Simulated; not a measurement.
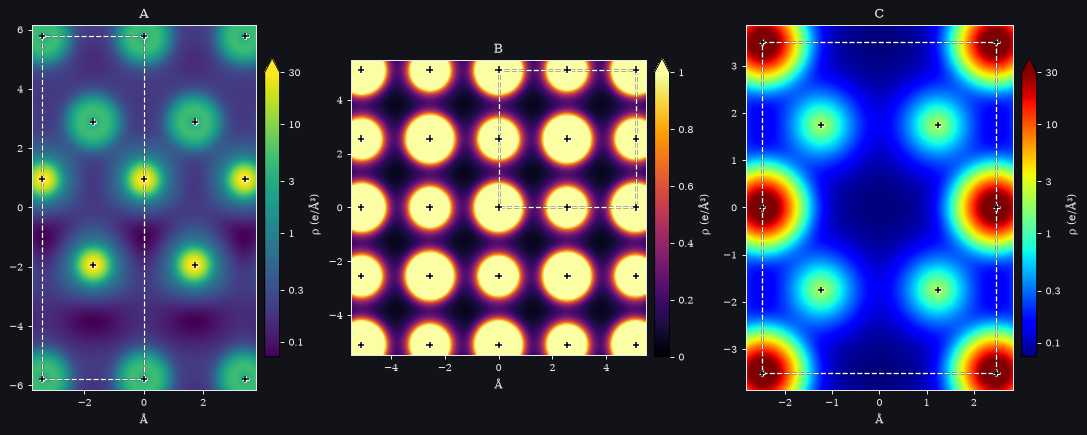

The valence electron density of 3 systems, each on a plane through atoms (crosses mark nuclei in the plane).

Method: DFT PBEsol, scalar-relativistic, plane waves, PAW.

System 1: TaAs, the (010) plane of the conventional cell. Space group I4₁md; a cell that goes back to a database of computed crystals (as listed there, or changed since), not necessarily the ambient phase.

System 2: LuH$_{2}$, the (101) plane of the conventional cell. Space group Fm-3m; computed without spin polarisation.

System 3: SrO, the (100) plane of the conventional cell. Space group Fm-3m.

```xyz
8
Lattice="5.1224 0.0000 0.0000 0.0000 5.1224 0.0000 0.0000 0.0000 5.1224" Properties=species:S:1:pos:R:3 pbc="T T T"
Sr    2.5612    0.0000    0.0000
Sr    0.0000    2.5612    0.0000
Sr    0.0000    0.0000    2.5612
Sr    2.5612    2.5612    2.5612
O     0.0000    0.0000    0.0000
O     2.5612    2.5612    0.0000
O     2.5612    0.0000    2.5612
O     0.0000    2.5612    2.5612
```

Question: Which map belongs to which system?

Answer: Panel A is system 1, TaAs: the plane holds Ta and As. Ta–As (2.59 Å): ρ is about 0.43 e/Å³ halfway. Panel B is system 3, SrO: the plane holds Sr and O. Sr–O (2.56 Å): ρ at the midpoint is about 0.24 e/Å³. Panel C is system 2, LuH$_{2}$: the plane holds Lu and H. Lu–H (2.15 Å): ρ is about 0.43 e/Å³ halfway.

Wall time of the runs: PBEsol cell relaxation (2 runs, 2 to 3 atoms), 4.7 to 12 s each on 1 to 4 threads; PBEsol single point (4 atoms), 32 s on 4 threads. They ran on various AMD EPYC and Intel Xeon processors. Each time covers all that its run computed. The hosts were shared, and the program was a development build.
